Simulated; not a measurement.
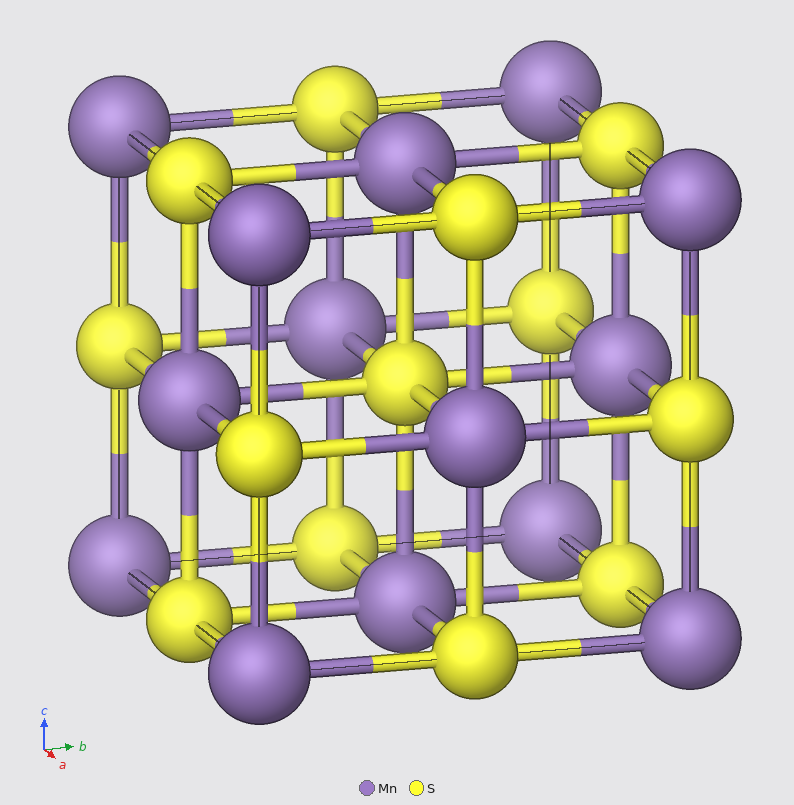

An orthographic ball-and-stick view of the structure, slightly off an axis. The parallelepiped is the conventional unit cell.

Give the chemical formula.

Answer. MnS. The cell holds 4 Mn, 4 S, counting shared atoms by their share.

What kind of lattice is this?

Answer. Face-centred cubic.

Identify the space group.

Answer. Fm-3m (No. 225), with Mn on 4a and S on 4b.

The initial geometry was a structure as deposited in the Crystallography Open Database. The cell was then strained or its atoms displaced on purpose. It was run through an electronic-structure code as a DFT input.

Cost: the run behind this (2 atoms in its input) needed 8.1 s of wall time on one thread (processor not recorded). The program was a development build.
